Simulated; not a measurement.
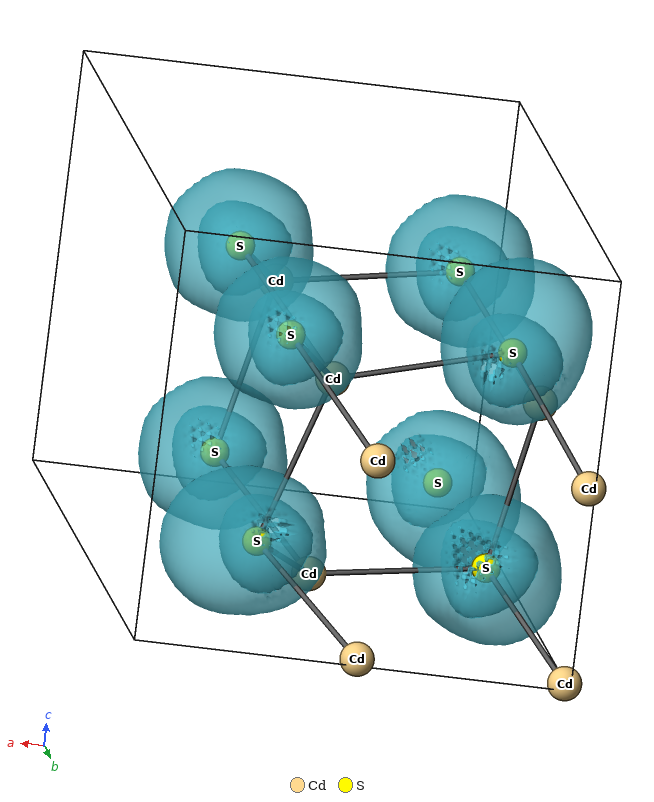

*Cd₇S₈ (cell charge −2, with a compensating background) (cell with a defect). Isosurface of the ELF at 0.8 (cyan), seen at an oblique angle. Core shells and regions of very low density are left out. Sticks mark near contacts.*

The calculation used DFT PBEsol, scalar-relativistic, plane waves, PAW.

The calculation's input:

```
crystal:
  lattice:
    - [-5.8241960529, 5.8241960529, 0.0]
    - [-5.8241960529, 0.0, 5.8241960529]
    - [0.0, 5.8241960529, 5.8241960529]
  atoms:
    - { symbol: Cd, position: [-0.5, 0.5, 0.0] }
    - { symbol: Cd, position: [0.5, 0.0, 0.0] }
    - { symbol: Cd, position: [0.5, 0.5, 0.5] }
    - { symbol: Cd, position: [0.0, 0.0, 0.0] }
    - { symbol: Cd, position: [0.0, 0.5, 0.5] }
    - { symbol: Cd, position: [0.5, 0.0, 0.5] }
    - { symbol: Cd, position: [0.0, 0.0, 0.5] }
    - { symbol: S, position: [0.625, 0.625, 0.125] }
    - { symbol: S, position: [0.125, 0.625, 0.125] }
    - { symbol: S, position: [0.625, 0.125, 0.125] }
    - { symbol: S, position: [0.625, 0.625, 0.625] }
    - { symbol: S, position: [0.125, 0.125, 0.125] }
    - { symbol: S, position: [0.125, 0.625, 0.625] }
    - { symbol: S, position: [0.625, 0.125, 0.625] }
    - { symbol: S, position: [0.125, 0.125, 0.625] }
total_charge: -2
basis:
  ecutwfc: 420
kpoints:
  mp_grid: { grid: [4, 4, 4] }
hamiltonian:
  xc: pbesol
scf:
  occupations: { method: gaussian, width: 0.05 }
output:
  forces: true
  stress: true
  eigenvalues: true
  write_density: true
  write_potential: true
  elf: true
  volumetric_format: npy
relax:
  adjacent_minimum: "off"
  f_tol: 0.02
  max_steps: 50
```

Launched as:

```sh
dft run input.yaml --threads 4 --pin off --max-ram 9216MiB --backend cpu --events-out ev --progress --plain --runs-dir out
```

The fields are those of the relaxed geometry.

Identify the bonds, lone pairs and shells in this picture.

Answer. The surface consists of eight regions wrapped around S (the valence shell of each), counted in one cell of 15 atoms. Regions shared between cells count once. Profiles from the grid: Cd–S (2.50 Å): the ELF peaks at about 0.85 in the valence shell of S, 0.8 Å from its nucleus, and is about 0.35 at the midpoint. Cd–S (2.54 Å): the ELF peaks at about 0.90 in the valence shell of S, 0.8 Å from its nucleus, and is about 0.35 at the midpoint.

Does the calculation give a band gap?

Answer. It is gapped, with a Kohn–Sham gap of 1.0 eV at the computed k-points (the band edges may lie off the mesh, which would make the gap smaller).

The PBEsol relaxation behind this (15 atoms in its input) needed 46 s (wall time) on 4 threads of Intel Xeon Platinum 8375C (Ice Lake), with a peak memory of 1.3 GiB. The host was shared, and the program was a development build.
